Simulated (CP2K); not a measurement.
# RuSi: 6 runs along one coordinate

System: RuSi (Pm-3m, 2 atoms in the cell).
Method: Kohn-Sham DFT of a periodic cell, LDA, GTH-PADE with UZH-TZVP basis, no spin polarisation (CP2K 2026.2).

The 6 runs differ only in the geometry, by an even scaling of the cell at fixed fractional positions. The structure derives from a Materials Project entry.

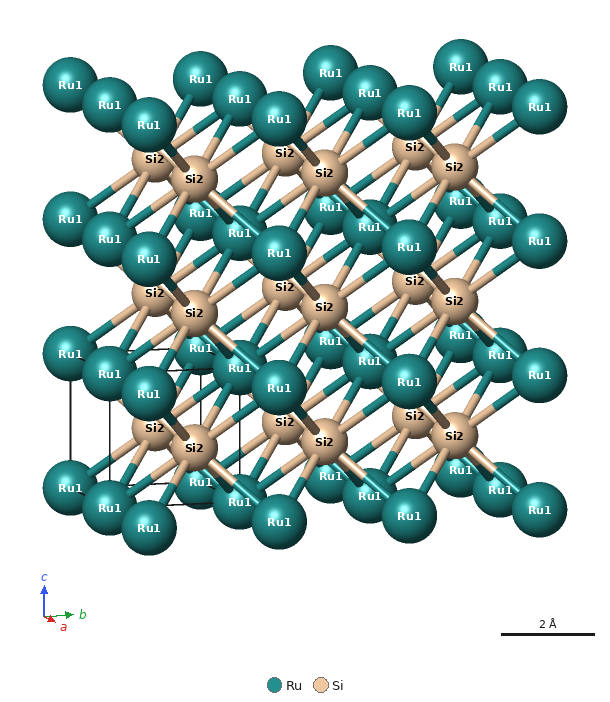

Figure 1. The structure of run 4 (ball-and-stick view of the cell of the calculation, repeated 2 × 3 × 3, seen slightly off an axis; atoms are numbered from 1 in the order of the input). An atom can appear more than once, as a periodic image.

### Input of run 4
```
&GLOBAL
  PROJECT siru_eos
  RUN_TYPE ENERGY_FORCE
  PRINT_LEVEL LOW
&END GLOBAL
&FORCE_EVAL
  METHOD QS
  STRESS_TENSOR ANALYTICAL
  &DFT
    BASIS_SET_FILE_NAME BASIS_MOLOPT_UZH
    POTENTIAL_FILE_NAME GTH_POTENTIALS
    WFN_RESTART_FILE_NAME previous-RESTART.kp
    &MGRID
      CUTOFF 450
      REL_CUTOFF 60
      NGRIDS 5
    &END MGRID
    &QS
      METHOD GPW
      EPS_DEFAULT 1.0E-9
    &END QS
    &KPOINTS
      SCHEME MONKHORST-PACK 9 9 9
      GAMMA_CENTERED T
      SYMMETRY T
      SYMMETRY_BACKEND SPGLIB
    &END KPOINTS
    &SCF
      SCF_GUESS RESTART
      EPS_SCF 1.0E-6
      MAX_SCF 100
      ADDED_MOS 13
      CHOLESKY OFF
      EPS_EIGVAL 1.0E-7
      &DIAGONALIZATION ON
        ALGORITHM STANDARD
      &END DIAGONALIZATION
      &MIXING ON
        METHOD BROYDEN_MIXING
        ALPHA 0.4
        BETA 1.5
        NBUFFER 8
      &END MIXING
      &SMEAR ON
        METHOD FERMI_DIRAC
        ELECTRONIC_TEMPERATURE 1160.45
      &END SMEAR
    &END SCF
    &XC
      &XC_FUNCTIONAL
        &LDA_X
        &END LDA_X
        &LDA_C_PW
        &END LDA_C_PW
      &END XC_FUNCTIONAL
    &END XC
    &PRINT
      &KPOINTS ON
      &END KPOINTS
      &MULLIKEN ON
      &END MULLIKEN
      &MO ON
        ENERGIES T
        OCCUPATION_NUMBERS T
        &EACH
          QS_SCF 0
        &END EACH
        ADD_LAST NUMERIC
      &END MO
    &END PRINT
  &END DFT
  &SUBSYS
    &CELL
      A 2.9354367128 0.0000000000 0.0000000000
      B 0.0000000000 2.9354367128 0.0000000000
      C 0.0000000000 0.0000000000 2.9354367128
      PERIODIC XYZ
    &END CELL
    &COORD
      Ru  0.0000000000 0.0000000000 0.0000000000
      Si  1.4677183564 1.4677183564 1.4677183564
    &END COORD
    &KIND Ru
      BASIS_SET TZVP-MOLOPT-PBE-GTH-q16
      POTENTIAL GTH-PADE-q16
    &END KIND
    &KIND Si
      BASIS_SET TZVP-MOLOPT-PBE-GTH-q4
      POTENTIAL GTH-PADE-q4
    &END KIND
    &PRINT
      &ATOMIC_COORDINATES ON
      &END ATOMIC_COORDINATES
      &CELL ON
      &END CELL
    &END PRINT
  &END SUBSYS
  &PRINT
    &FORCES ON
    &END FORCES
    &STRESS_TENSOR ON
    &END STRESS_TENSOR
  &END PRINT
&END FORCE_EVAL
```

Command:
```bash
OMP_NUM_THREADS=1 cp2k.psmp -i siru_eos.inp -o siru_eos.out
```

Run 3 differs from it as follows:
```diff
-      A 2.9354367128 0.0000000000 0.0000000000
-      B 0.0000000000 2.9354367128 0.0000000000
-      C 0.0000000000 0.0000000000 2.9354367128
+      A 2.8965521778 0.0000000000 0.0000000000
+      B 0.0000000000 2.8965521778 0.0000000000
+      C 0.0000000000 0.0000000000 2.8965521778
-      Si  1.4677183564 1.4677183564 1.4677183564
+      Si  1.4482760889 1.4482760889 1.4482760889
```

### Results, with one run withheld

| run | volume per atom (Å³) | free energy per atom, from the lowest run given (meV) | pressure (GPa) |
| --- | --- | --- | --- |
| 1 | 11.655 | 15.87 | 13.92 |
| 2 | 11.903 | 0.00 | 6.71 |
| 3 | 12.151 | ? | ? |
| 4 | 12.647 | 11.56 | −10.70 |
| 5 | 12.895 | 31.75 | −15.30 |
| 6 | 13.143 | 58.64 | −19.37 |

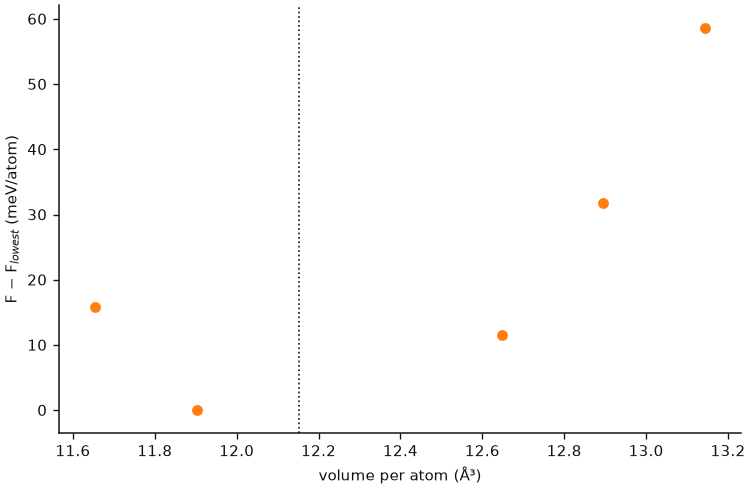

Figure 2. Free energy per atom of the runs given; the dotted line marks run 3.

Estimate the energy of run 3 from the others.

A cubic polynomial in V^(−2/3) (the Birch–Murnaghan form), fitted to the 5 runs given, misses them by at most 0.01 meV per atom. With x = V^(−2/3) − 0.18640 Å⁻², it reads F = −0.08944 − 3826.4 x + 7.0283e+05 x² + 1.1094e+06 x³ (meV per atom). At run 3 it gives −5.27 meV per atom, and the run itself gives −5.27. The slope of the fit gives a pressure −dF/dV of 0.23 GPa there, and the run prints 0.25 GPa. The fit has its minimum at 12.160 Å³ per atom, where V d²F/dV² gives 298 GPa: the bulk modulus at this level, since symmetry fixes the shape and the positions.

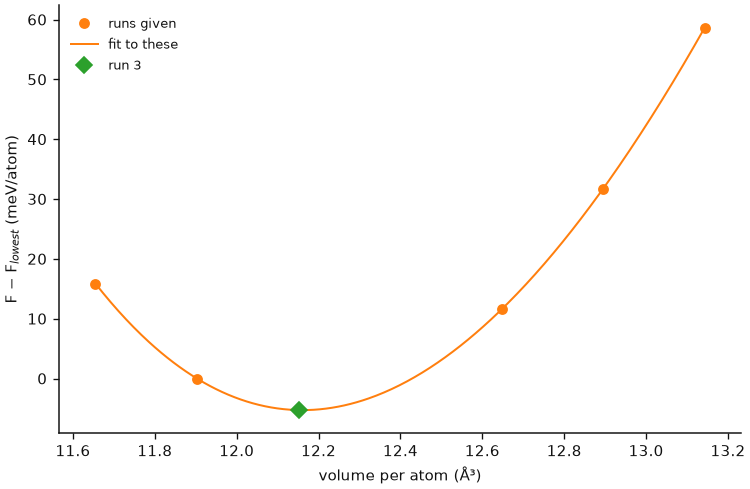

Figure 3. The fit and the withheld run.

### Some lines of the output (run 3)
```
[...]
 CELL| Volume [angstrom^3]:                                            24.302115
 CELL_REF| Volume [angstrom^3]:                                        24.302115
                        Smear method:                                FERMI_DIRAC
  Step     Update method      Time    Convergence         Total energy    Change
  Fermi energy:                                                 0.59865701306677
  Total energy:                                               -98.79765475063030
  Total energy (extrapolated to T->0):                        -98.79745981940090
 MO| E(Fermi):            0.598657 a.u.         16.290286 eV
```

Run times: 6 timed runs behind this (LDA single point; inputs of 2 atoms) took 43 to 55 s of wall time each (median 49 s), on one thread of AMD EPYC 7R43 (Zen 3). The hosts were shared, so the times are rough.
